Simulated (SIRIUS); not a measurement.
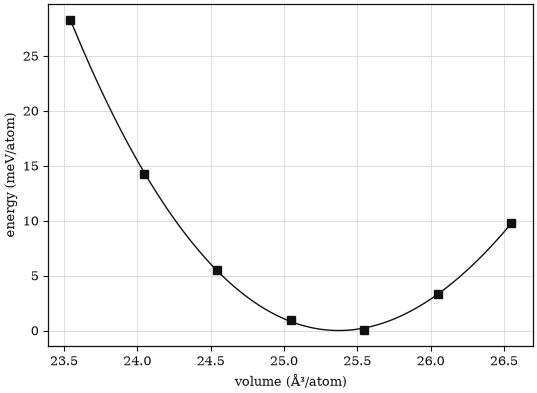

The picture above shows the energy against volume for HgS, space group F-43m (No. 216).

The given structure:
```xyz
2
Lattice="0.0000 2.9259 2.9259 2.9259 0.0000 2.9259 2.9259 2.9259 0.0000" Properties=species:S:1:pos:R:3 pbc="T T T"
Hg    0.0000    0.0000    0.0000
S     4.3888    4.3888    4.3888
```

How it was computed, with SIRIUS 7.12.0: all-electron LAPW DFT, no spin polarisation; energies at scaled volumes of the given cell, shape and fractions fixed, counted from the fit's minimum, third-order Birch-Murnaghan fit. Level: PBEsol.

```csv
setting,value
k mesh,8×8×8
occupations,Fermi–Dirac
smearing width,0.05 eV
potentials,all electron FP LAPW
program settings,"basis apw+lo standard, gk cutoff 3.64 1/bohr, pw cutoff 20 1/bohr"
```

**Give the fitted equation-of-state parameters.**

A third-order Birch–Murnaghan fit gives V0 = 25.37 Å³/atom, B0 = 61.3 GPa and B′ = 3.6.

Limits of the calculation: spin-orbit coupling left out, heavy elements.

Time and hardware: a run of the PBEsol equation of state behind this (2 atoms in its input) took 10 min (wall time) on one thread of Arm Neoverse V1. The host was shared, so the time is rough.
